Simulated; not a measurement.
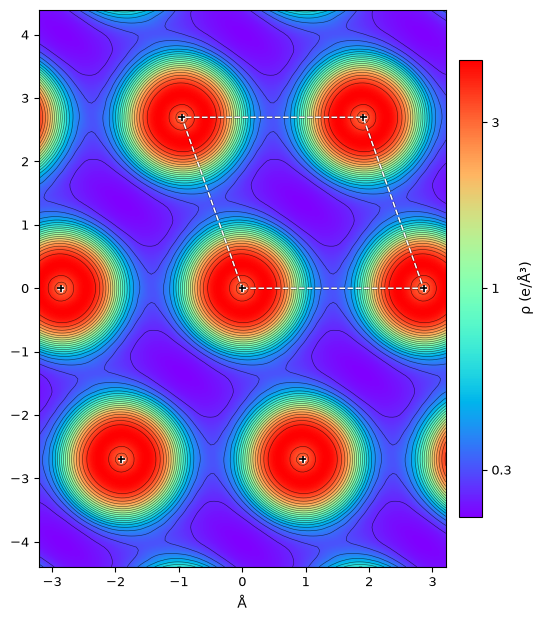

The valence electron density on a plane through atoms (crosses mark nuclei in the plane).

The calculation used an electronic-structure code, DFT PBEsol, scalar-relativistic, plane waves, PAW.

Candidates:
A. Ta2O5, a = 5.84 Å, b = 5.00 Å, c = 5.87 Å, α = 90.00°, β = 116.39°, γ = 90.00°. Space group C2; a structure from a database of computed crystals, not necessarily the ambient phase; changed on purpose from its base cell (strain -0.015 along x and y, +0.030 along z, atoms carried along); not relaxed (largest force 1.3 eV/Å); computed pressure about −2 GPa in this cell.
B. Ta, a = 2.86 Å, b = 2.86 Å, c = 9.34 Å, α = 90.00°, β = 90.00°, γ = 109.47°. Space group Im-3m; computed pressure about −4 GPa in this cell.

### Which candidate gave the map?

Candidate B: Ta on the (001) plane of the calculation cell, which holds Ta. Ta–Ta (2.86 Å): ρ at the midpoint is about 0.3 e/Å³.

Timing: of two timed runs behind this (PBEsol single point; inputs of 4 to 7 atoms), the shorter took 18 s of wall time and the longer 25 s, on 2 threads of Intel Xeon Platinum 8259CL (Skylake/Cascade Lake). The hosts were shared with other jobs. The program was a development build.
